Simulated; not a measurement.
System: BaC₂, space group I4/mmm (No. 139).

Structure:
```yaml
crystal:
  lattice:
    - [-2.20352, 2.20352, 3.63449]
    - [2.20352, -2.20352, 3.63449]
    - [2.20352, 2.20352, -3.63449]
  atoms:
    - { symbol: Ba, position: [0.00000, 0.00000, 0.00000] }
    - { symbol: C, position: [0.41299, 0.41299, 0.00000] }
    - { symbol: C, position: [0.58701, 0.58701, 0.00000] }
```

Method: Born effective charges by linear response at the zone centre, in units of the proton charge, Cartesian axes of the given cell; plane-wave DFT, no spin polarisation. Level: PBE.

| setting | value |
| --- | --- |
| k mesh | 8×8×8 |
| occupations | fixed |
| potentials | built-in PAW |
| wave cutoff | 420 eV |
| density cutoff | 1680 eV |
| program settings | xc grid level 2, xc grid task dfpt_response |

Predict the mean Born effective charge of each atom. The cases: Ba; C 1; C 2.

The largest in size is that of Ba, 2.50 e, and the charges add up to 0.00 e. The diagonal components of each atom differ by at most 0.06 e. The Born charge xx, in e, is 2.524 for Ba, −1.262 for C 1 and −1.262 for C 2. The Born charge zz, in e, is 2.46 for Ba, −1.23 for C 1 and −1.23 for C 2.

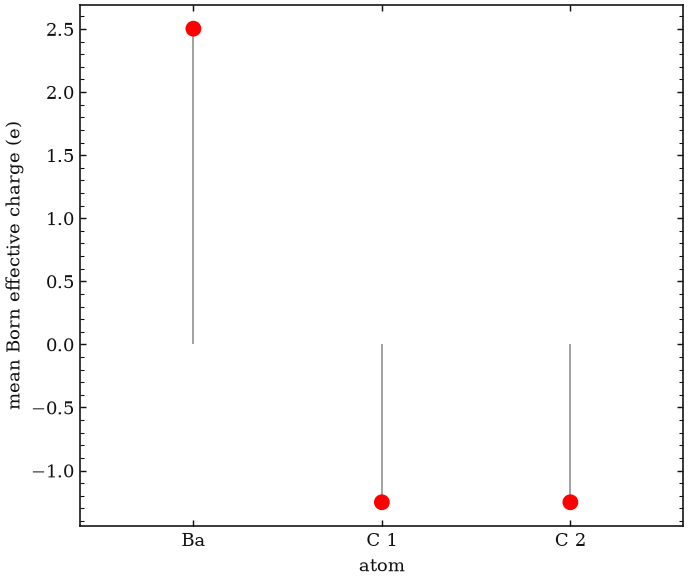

Note: spin-orbit coupling left out, heavy elements.

The PBE phonon run behind this took 66 s of wall time on 2 threads of AMD EPYC 7R43 (Zen 3), with a peak memory of 0.93 GiB. The command was `dft run input.yaml --threads 2 --pin off --max-ram 5632MiB --backend cpu --events-out ev --progress --plain --runs-dir out`. The host was shared, so the time is rough. The program was a development build.
